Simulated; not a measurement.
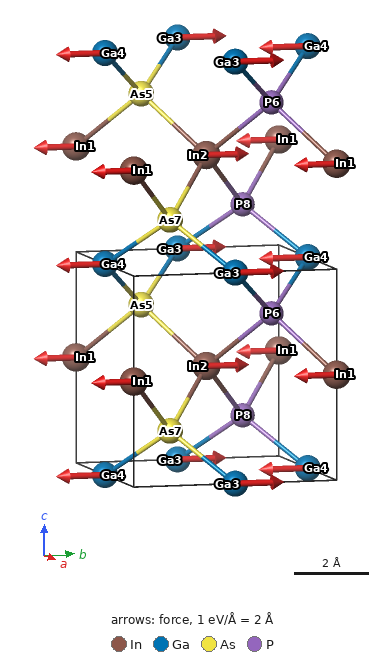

Starting geometry of solid InGaAsP (set up in P222_1) with the computed forces as red arrows. A ball-and-stick model of the cell of the calculation, repeated 1 × 1 × 2 with one cell outlined, seen slightly off an axis.

Case: 2 of 4 As sites taken by P, cell and atoms relaxed.

Level of theory: DFT PBEsol, scalar-relativistic, plane waves, PAW.

The input:
```yaml
crystal:
  lattice:
    - [4.066735874, -4.066735874, 0.0]
    - [4.066735874, 4.066735874, 0.0]
    - [0.0, 0.0, 5.7974936746]
  atoms:
    - { symbol: In, position: [0.0, 0.0, 0.5] }
    - { symbol: In, position: [0.5, 0.5, 0.5] }
    - { symbol: Ga, position: [0.0, 0.5, 0.0] }
    - { symbol: Ga, position: [0.5, 0.0, 0.0] }
    - { symbol: As, position: [0.25, 0.25, 0.7704099332] }
    - { symbol: P, position: [0.75, 0.75, 0.7704099332] }
    - { symbol: As, position: [0.75, 0.25, 0.2295900668] }
    - { symbol: P, position: [0.25, 0.75, 0.2295900668] }
basis:
  ecutwfc: 420
kpoints:
  mp_grid: { grid: [6, 6, 6] }
hamiltonian:
  xc: pbesol
scf:
  occupations: { method: gaussian, width: 0.1 }
output:
  forces: true
  stress: true
  eigenvalues: true
relax:
  adjacent_minimum: "off"
  f_tol: 0.015
  max_steps: 60
  cell: { stress_tol: 0.15 }
```

Command:
```bash
dft run input.yaml --threads 1 --pin off --max-ram 2560MiB --backend cpu --events-out ev --progress --plain --runs-dir out
```

Question: Is this structure relaxed? If not, where do the atoms go?

Answer: It isn't relaxed: the largest force vector, on Ga atoms, is 0.70 eV/Å. The atoms end up moving mostly along the starting forces (cosine between the two patterns 0.98). Over 4 accepted moves (5 points after the start) the energy falls by 65.5 meV per cell of the calculation. The largest force component goes from 0.49 to 0.013 eV/Å. Pressure: 0.04 GPa at the start and 0.04 GPa at the end. The SCF was repeated once at an unchanged geometry on a basis and grid sized afresh for the cell, which shifted the energy by 0.1 meV per cell of the calculation at most. The largest moves relative to the cell, 0.061 Å, are those of Ga3 and Ga4. Ga3 goes along +b. Largest moves by element: Ga 0.061 Å, In 0.038 Å, As 0.007 Å, P 0.004 Å. The drawn cell changes as follows: a 5.751 → 5.740 Å (−0.2 %), b 5.751 → 5.746 Å (−0.1 %), c 5.797 → 5.803 Å (+0.1 %); the volume changes by −0.2 %. Some distances before and after: Ga3–P6 2.430 → 2.395 Å, Ga3–As5 2.430 → 2.462 Å, In1–P6 2.568 → 2.542 Å, In1–As5 2.568 → 2.592 Å. Bond angles that change, for instance: P6–Ga3–P8 107.5° → 109.9°, As5–Ga3–As7 107.5° → 105.1°. The space group stays P222_1 (No. 17). Cost: 7.9 min on 1 thread of Arm Neoverse V1, on a shared host, peak memory 0.76 GiB.
